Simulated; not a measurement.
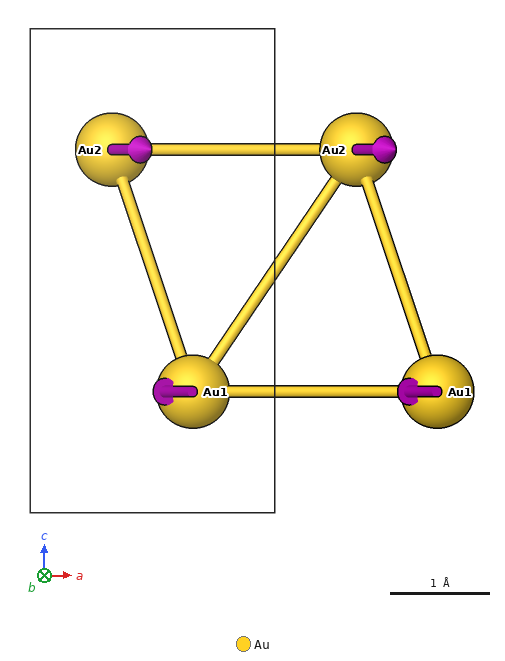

A relaxation of a crystal of Au (set up in Cmcm) (coarse preliminary run). The starting structure is drawn; purple arrows show the displacements (the part carried along by the change of the cell is left out), magnified 20 times.

A ball-and-stick model of the cell of the calculation, repeated 2 × 1 × 1 with one cell outlined, seen along the b axis.

All numbers below come from DFT LDA, scalar-relativistic, plane waves, PAW.

Input
```yaml
crystal:
  lattice:
    - [1.411309965, -2.555933025, 0.0]
    - [1.411309965, 2.555933025, 0.0]
    - [0.0, 0.0, 4.89316961]
  atoms:
    - { symbol: Au, position: [0.66532797, 0.33467203, 0.25] }
    - { symbol: Au, position: [0.33467203, 0.66532797, 0.75] }
basis:
  ecutwfc: 420
kpoints:
  mp_grid: { grid: [8, 8, 4] }
hamiltonian:
  xc: lda
scf:
  occupations: { method: gaussian, width: 0.1 }
output:
  forces: true
  stress: true
  eigenvalues: true
relax:
  adjacent_minimum: "off"
  f_tol: 0.05
  max_steps: 80
  cell: { stress_tol: 0.5 }
```

Run as
```bash
dft run input.yaml --threads 2 --pin off --max-ram 6144MiB --backend cpu --events-out ev --progress --plain --runs-dir out
```

> What did the optimiser do to the structure, and how much energy did it gain?

After 5 accepted moves (7 points after the start) the energy has fallen by 37.6 meV per atom. Largest force component: 0.016 eV/Å at the start, 0.004 eV/Å at the end. The pressure goes from −9.19 to −0.05 GPa. The line search rejected the trial step at point 1 of the run, counted from 0. At 1 point the geometry stayed and the basis and grid were re-selected for the new cell (energy shift of 0.3 meV per atom at most each time). The largest moves relative to the cell, 0.042 Å, are those of Au1 and Au2. Au1 goes along [−1 1 0]. The volume changes by −5.7 %, with a = b 2.920 → 2.931 Å (+0.4 %), c 4.893 → 4.673 Å (−4.5 %), γ 122.2° → 124.0°. Near-neighbour distances that change, for instance: Au1–Au2 2.974 → 2.847 Å, Au1–Au2 (another image) 2.954 → 2.877 Å, Au1–Au1 2.823 → 2.753 Å, Au1–Au1 (another image) 2.920 → 2.931 Å. The space group stays Cmcm (No. 63). Cost: 5.7 s on 2 threads of Oxide Virtual Turin-like Processor (Zen 5), with other jobs on the host, peak memory 0.38 GiB.
